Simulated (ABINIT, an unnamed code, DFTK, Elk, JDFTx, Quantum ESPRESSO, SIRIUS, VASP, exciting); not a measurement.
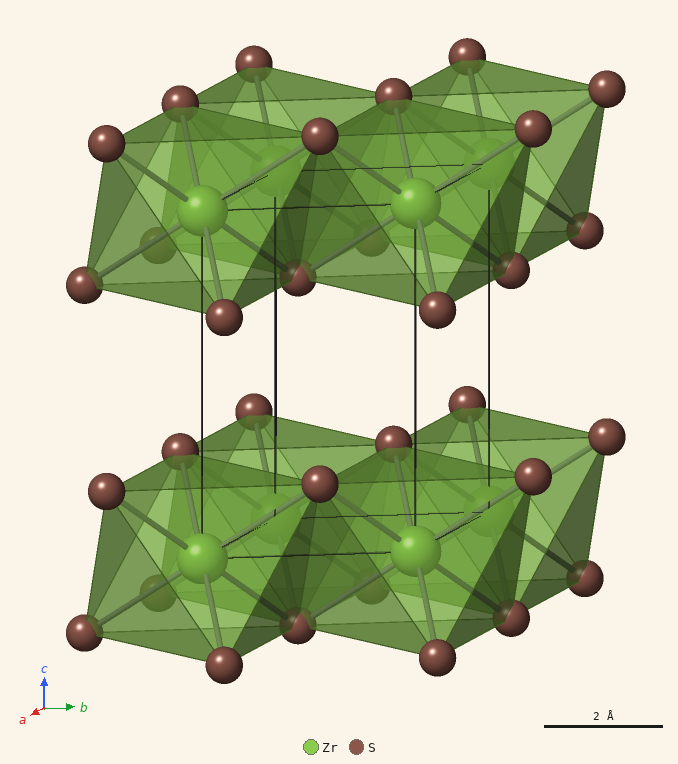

ZrS2, cadmium iodide (CdI₂, 1T) type, space group P-3m1 (No. 164), a = 3.691 Å, b = 3.691 Å, c = 6.041 Å, α = 90.00°, β = 90.00°, γ = 120.00°. Polyhedral drawing of the structure, looking slightly off an axis. The conventional unit cell is drawn as a box. Some atoms of the next cells are drawn as well. The cell is a structure listed in the Materials Project.

One fixed geometry in nine programs or potential sets. Alike in all runs: functional PBE; k mesh 8 × 8 × 5 on the run's cell of 3 atoms; occupations fermi-dirac, width 0.05 eV; no spin polarisation; no spin-orbit coupling. A dash marks a pressure that wasn't computed or isn't reliable.

| program | gap (eV) | pressure (GPa) |
| --- | --- | --- |
| SIRIUS (PseudoDojo 0.4.1 standard) | 1.05 | 0.5 |
| Quantum ESPRESSO (SSSP 1.3 efficiency) | 1.06 | 0.4 |
| JDFTx (PseudoDojo 0.5 standard) | 1.05 | 0.5 |
| unnamed-code LAPW (all-electron) | 1.05 | 0.5 |
| exciting (all-electron) | 1.06 | - |
| Elk (all-electron) | 1.05 | - |
| DFTK (PseudoDojo 0.4.1 standard) | 1.05 | 0.5 |
| ABINIT (JTH PAW PBE v2.0) | 1.05 | 0.3 |
| VASP (PBE potentials, release 64 Zr_sv, S) | ? | ? |

> Estimate the row of VASP (PBE potentials, release 64 Zr_sv, S).

A gap of 1.06 eV and a pressure of 0.5 GPa. The other rows span 1.05 to 1.06 eV and 0.3 to 0.5 GPa.

Gaps are the least found on the k-mesh; a mesh with odd divisions misses some points on the zone boundary, so where the band edges lie there the true gap is smaller. Plane-wave pressures hold the error of each finite cutoff.

Notes on single rows: JDFTx (PseudoDojo 0.5 standard): the empty levels aren't tightly converged.

Caveat: GGAs such as PBE, without a dispersion term, bind van der Waals layers too weakly, while LDA tends to overbind them.

Run times:

|  | SIRIUS | Quantum ESPRESSO | JDFTx | unnamed code | exciting | Elk | DFTK | ABINIT | VASP |
| --- | --- | --- | --- | --- | --- | --- | --- | --- | --- |
| wall time | - | - | - | 21 s | - | - | - | - | - |
| run on | 1 thread | 1 thread | 1 thread | 2 threads | 1 thread | 4 threads | 1 thread | 1 thread | 1 core |
| processor | Arm Neoverse N1 | Intel Xeon Platinum 8259CL (Skylake/Cascade Lake) | Arm Neoverse V1 | Intel Xeon at 2.5 GHz (Skylake/Cascade Lake) | Arm Neoverse V1 | Arm Neoverse V1 | Intel Xeon Platinum 8259CL (Skylake/Cascade Lake) | Arm Neoverse V1 | Intel Xeon Platinum 8488C (Sapphire Rapids) |
| launch command | several commands | several commands | `jdftx -c 1 -i ZrS2.in -o ZrS2.out` | `dft run input.yaml --threads 2 --pin off --max-ram 6144MiB --backend cpu --events-out ev --progress --plain --runs-dir out` | `OMP_NUM_THREADS=1 exciting_smp` | `OMP_NUM_THREADS=4 elk` | `julia --threads=1 run.jl` | `abinit run.abi > log 2>&1` | `mpirun -np 1 vasp_std > vasp.out` |

Each run was timed once on a shared host, so it is rough. A run may also have computed things that aren't shown. The unnamed code was a development build. Quantum ESPRESSO was version 7.5.
